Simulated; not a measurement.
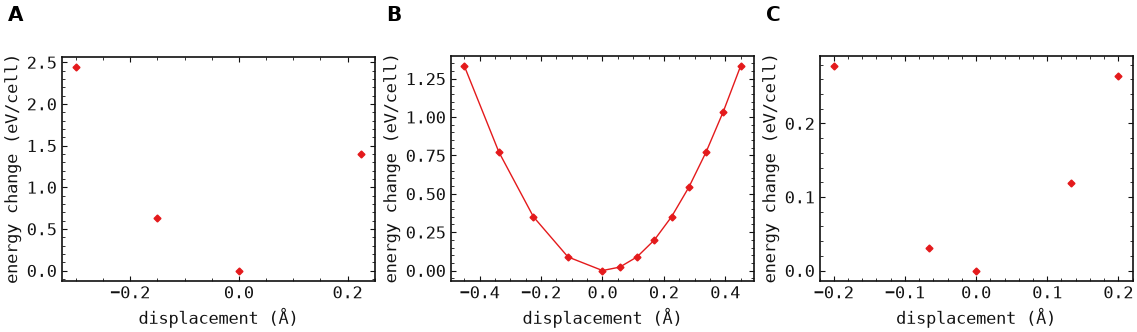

Each panel shows the energy change against displacement for one of these solids: C, P6_3/mmc (No. 194), 9.2 Å³/atom, direction [-0.5, -0.86603, 0.0], moved atom 1; Si, Fd-3m (No. 227), 20.2 Å³/atom, direction [0.0, 1.0, 0.0], moved atom 1; ZrO₂, P4_2/nmc (No. 137), 11.3 Å³/atom, direction [0.0, 0.0, 1.0], moved atom 3.

Method: one atom of a crystal moved along a line, all else fixed, by plane-wave density functional theory with PAW datasets, free energies less that of the undisturbed cell, pressure positive in compression; scalar-relativistic. Level: r2SCAN, no spin polarisation.

Which panel belongs to which solid?

A is C (energy change from 0.00 eV/cell to 2.44 eV/cell); B is Si (energy change from 0.00 eV/cell to 1.33 eV/cell); C is ZrO₂ (energy change from 0.0000 eV/cell to 0.2778 eV/cell).

Cost: 18 of the runs behind this (r2SCAN single point; inputs of 4 to 8 atoms) needed 11 to 85 s of wall time each (median 34 s), on one thread of Intel Xeon at 2.5 GHz (Skylake/Cascade Lake) or Intel Xeon at 2.7 GHz. The hosts were shared, and the program was a development build.
